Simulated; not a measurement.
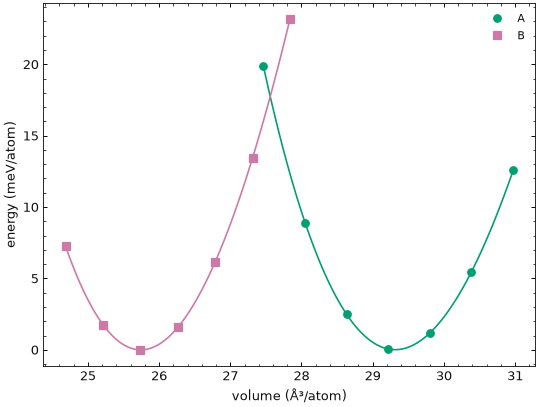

The figure compares two calculations of the energy against volume, each curve from its own zero. The first is for MgTe, space group Fm-3m (No. 225).

The cell holds 2 atoms.

How it was computed, with an electronic-structure code: all-electron LAPW DFT, no spin polarisation; energies at scaled volumes of the given cell, shape and fractions fixed, counted from the fit's minimum, third-order Birch-Murnaghan fit. Level: PBEsol.

```
         setting                                   value
          k mesh                                   8×8×8
     occupations                             Fermi–Dirac
  smearing width                                 0.05 eV
      potentials  all electron LAPW, scalar relativistic
program settings               basis error eV/atom 0.001
```

In the second, Mg is replaced by In on all its sites, which gives InTe in the same structure.

Question: Which of A and B is the second calculation, and what did the change do?

Answer: A. The equilibrium volume rises from 25.74 to 29.32 Å³/atom (+14 %) and the bulk modulus falls from 49.9 to 47.9 GPa (−4.0 %).

V0 and the bulk modulus come from third-order Birch–Murnaghan fits.

Time and hardware: of two timed runs behind this (PBEsol equation of state; inputs of 2 atoms), the shorter took 20 s of wall time and the longer 47 s, on one thread of Arm Neoverse V2 or Intel Xeon 6975P-C (Granite Rapids). The hosts were shared, and the program was a development build.
